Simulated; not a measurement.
System: Tl.

The calculation's input:

```
crystal:
  lattice:
    - [0.0, 2.4482740299, 2.4482740299]
    - [2.4482740299, 0.0, 2.4482740299]
    - [2.4482740299, 2.4482740299, 0.0]
  atoms:
    - { symbol: Tl, position: [0.0, 0.0, 0.0] }
basis:
  ecutwfc: 420
kpoints:
  mp_grid: { grid: [14, 14, 14] }
  band_path:
    path:
      - [[0.0, 0.0, 0.0], [0.5, 0.0, 0.5], [0.625, 0.25, 0.625]]
      - [[0.375, 0.375, 0.75], [0.0, 0.0, 0.0], [0.5, 0.5, 0.5], [0.5, 0.25, 0.75], [0.5, 0.0, 0.5]]
    npoints: 14
hamiltonian:
  xc: pbe
  dispersion: d3bj
scf:
  occupations: { method: gaussian, width: 0.1 }
  n_extra_bands: 6
output:
  forces: true
  stress: true
  eigenvalues: true
  populations: true
  dos: { projected: true, de: 0.02, nscf_kmesh: { grid: [21, 21, 21] } }
  bader: true
  write_density: true
  write_potential: true
  elf: true
  volumetric_format: npy
```

Command:

```sh
dft run input.yaml --threads 1 --pin off --max-ram 2560MiB --backend cpu --events-out ev --progress --plain --runs-dir out
```

Below, planes, directions and counts refer to the conventional cell (a = 4.90 Å, b = 4.90 Å, c = 4.90 Å, α = 90.00°, β = 90.00°, γ = 90.00°).

Space group Fm-3m; a cell that goes back to a database of computed crystals (as listed there, or changed since), not necessarily the ambient phase; computed without spin polarisation.

Level of theory: DFT PBE+D3(BJ), scalar-relativistic, plane waves, PAW.

### What will maps of the valence pseudo-density and electron localisation function show?

Tl–Tl (3.46 Å): ρ at the midpoint is about 0.11 e/Å³; the ELF is about 0.15 at the midpoint; no localised pair shows between them.

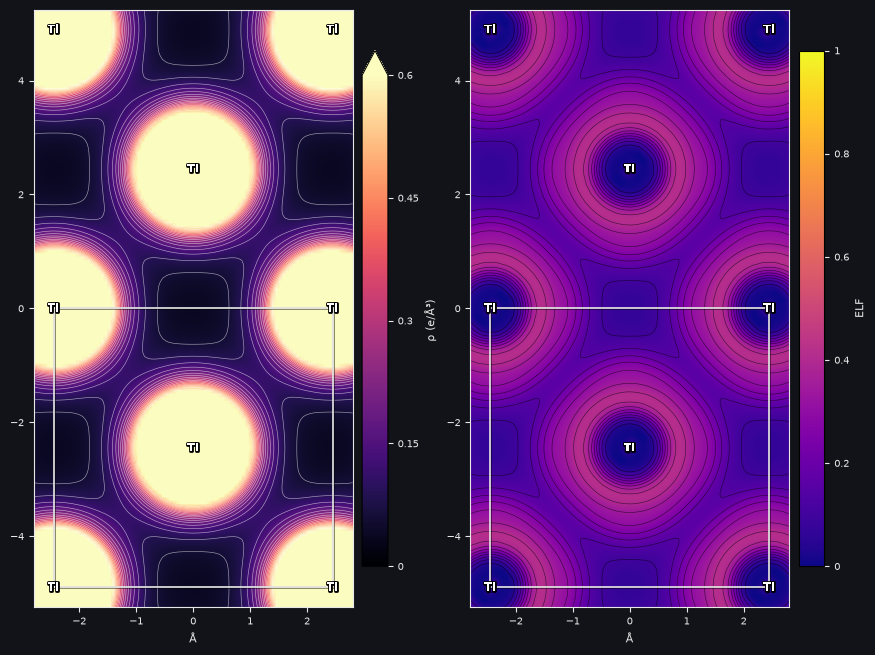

Computed valence pseudo-density and electron localisation function on the (100) plane of the conventional cell, in this order. 

In a PAW calculation such maps are meaningful between the atoms, not at the nuclei.

Timing: the PBE+D3(BJ) single point behind this took 6.6 s of wall time on one thread of Arm Neoverse V2. The host was shared with other jobs. The program was a development build.
